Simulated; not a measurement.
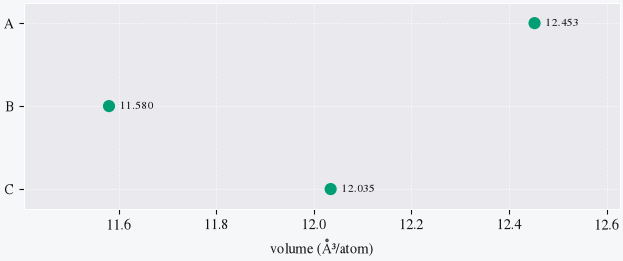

The picture above shows the volume by functional for CoS, space group P6_3/mmc (No. 194). The labels are replaced by letters. In alphabetical order the cases are: LDA; PBE; PBE+D3(BJ).

Cell as given: a = 3.377 Å, b = 3.377 Å, c = 5.150 Å, α = 90.00°, β = 90.00°, γ = 120.00°; 4 atoms.

Computed with an electronic-structure code: volume and cell lengths of one structure relaxed by several density functionals; plane waves with PAW datasets, Γ-centred k mesh. All runs: no spin polarisation.

- occupations: Gaussian
- smearing width: 0.1 eV

The space group named is that of the starting cell.

Q: Which letter stands for which functional?

A: A: PBE (12.5 Å³/atom); B: LDA (11.6 Å³/atom); C: PBE+D3(BJ) (12.0 Å³/atom).

Keep in mind: no spin polarisation, a magnetic state may lie lower.

Time and hardware: 3 of the runs behind this (inputs of 4 atoms) took 35 to 49 s of wall time each, on one thread (processor not recorded). The program was a development build.
